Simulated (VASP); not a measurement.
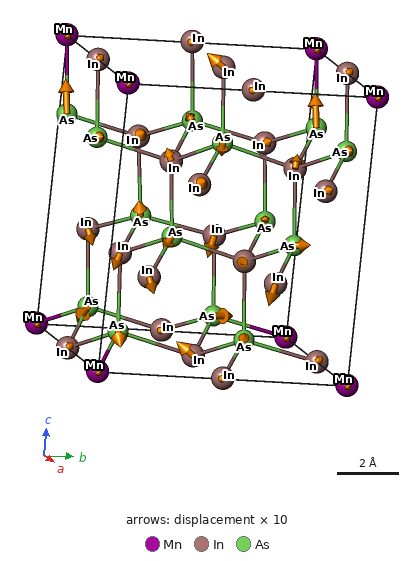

This is a relaxation of a defect cell of composition MnIn11As12. The starting structure is drawn; orange arrows show the displacements, magnified 10 times.

A ball-and-stick model of the cell of the calculation, reduced to other axes, seen slightly off an axis. Lengths and directions refer to the drawn axes.

The run lets the atoms move in a fixed cell, from a rattled start.

Level of theory: VASP 6.6.1, Kohn-Sham DFT of a periodic cell, PBEsol, DFT+U, VASP PAW PBE potentials, recommended.

The input:
```
  PREC = Accurate
  ENCUT = 350
  EDIFF = 1E-5
  ISMEAR = 0
  SIGMA = 0.03
  LREAL = Auto
  LASPH = T
  NELM = 120
  ALGO = Normal
  ISIF = 2
  LWAVE = F
  LCHARG = F
  ISPIN = 2
  MAGMOM = 4 0 0 0 0 0 0 0 0 0 0 0 0 0 0 0 0 0 0 0 0 0 0 0
  LORBIT = 11
  NUPDOWN = 4
  LMAXMIX = 4
  LDAU = T
  LDAUTYPE = 2
  LDAUL = 2 -1 -1
  LDAUU = 3.5 0 0
  LDAUJ = 0 0 0
  LDAUPRINT = 1
  GGA = PS
  IBRION = 2
  NSW = 60
  EDIFFG = -0.03
  ISYM = 0
```

Run as
```bash
cat potpaw_PBE.64/Mn_pv/POTCAR potpaw_PBE.64/In_d/POTCAR potpaw_PBE.64/As/POTCAR > POTCAR
mpirun -np 1 vasp_std > vasp.out
```

Question: Atoms of which element are displaced furthest, and by how much?

Answer: Arsenic: up to 0.12 Å, against 0.08 Å for indium.

Question: What happened in the run?

Answer: An As atom moves most: 0.12 Å along [−1 0 1]. Largest moves by element: As 0.12 Å, In 0.08 Å, Mn 0.02 Å. The lattice vectors keep their values. Some distances before and after: As–Mn 2.648 → 2.520 Å, As–In 2.532 → 2.629 Å, As–Mn 2.624 → 2.540 Å, As–In 2.712 → 2.635 Å. Bond angles that change, for instance: As–In–As 106.4° → 111.4°, As–In–As 108.7° → 113.6°, As–In–As 107.4° → 111.7°. Over 12 geometry steps the energy falls by 0.330 eV per cell of the calculation. Largest force component: 0.67 eV/Å at the start, 0.021 eV/Å at the end.

Cost: the PBEsol+U relaxation behind this (24 atoms in its input) took 1.9 h on one MPI rank of AMD EPYC 9R45 (Zen 5). The host was shared with other jobs, which can slow a run.
